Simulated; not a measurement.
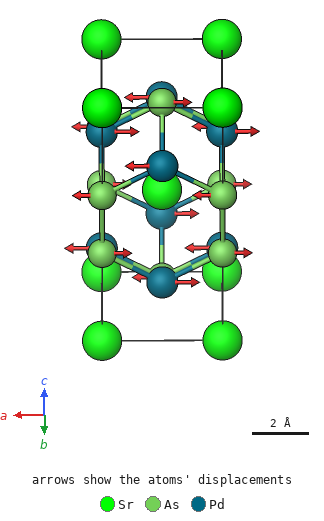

One vibrational mode of solid SrAs2Pd2 at the zone centre. Displacements are drawn as red arrows; their common scale and sign are arbitrary. Style: ball-and-stick. Shown: the conventional cell (2 times the calculation's cell), from a free direction. Lengths and directions refer to the drawn axes. Only the shorter bonds are drawn.

Theory: DFT PBEsol, scalar-relativistic, plane waves, PAW.

The input:
```yaml
crystal:
  lattice:
    - [-2.1765508933, 2.1765508933, 5.1197804652]
    - [2.1765508933, -2.1765508933, 5.1197804652]
    - [2.1765508933, 2.1765508933, -5.1197804652]
  atoms:
    - { symbol: Sr, position: [0.0, 0.0, 0.0] }
    - { symbol: As, position: [0.6242632893, 0.6242632893, 0.0] }
    - { symbol: As, position: [0.3757367107, 0.3757367107, 0.0] }
    - { symbol: Pd, position: [0.75, 0.25, 0.5] }
    - { symbol: Pd, position: [0.25, 0.75, 0.5] }
basis:
  ecutwfc: 420
kpoints:
  mp_grid: { grid: [12, 12, 12] }
hamiltonian:
  xc: pbesol
scf:
  occupations: { method: fermi_dirac, width: 0.15 }
output:
  eigenvalues: true
phonons:
  method: dfpt
  eigenvectors: true
```

Command:
```bash
dft run input.yaml --threads 2 --pin off --max-ram 7168MiB --backend cpu --events-out ev --progress --plain --runs-dir out
```

The frequencies depend somewhat on the k-mesh and the smearing.

### Give the symmetry, activity and frequency of this mode.

This is the E_g mode (doubly degenerate; one member of the set is drawn) at 33 cm⁻¹, the lowest optical level, Raman-active by symmetry. The Sr atoms stay at rest; atoms of one kind move against one another, with no net shift of any sublattice; the kinetic energy is shared as Pd 72 %, As 28 %.

Run time: the PBEsol phonon run behind this took 8.5 min of wall time on 2 threads of Intel Xeon Platinum 8375C (Ice Lake), with a peak memory of 3.6 GiB. The host was shared, so the time is rough. The program was a development build.
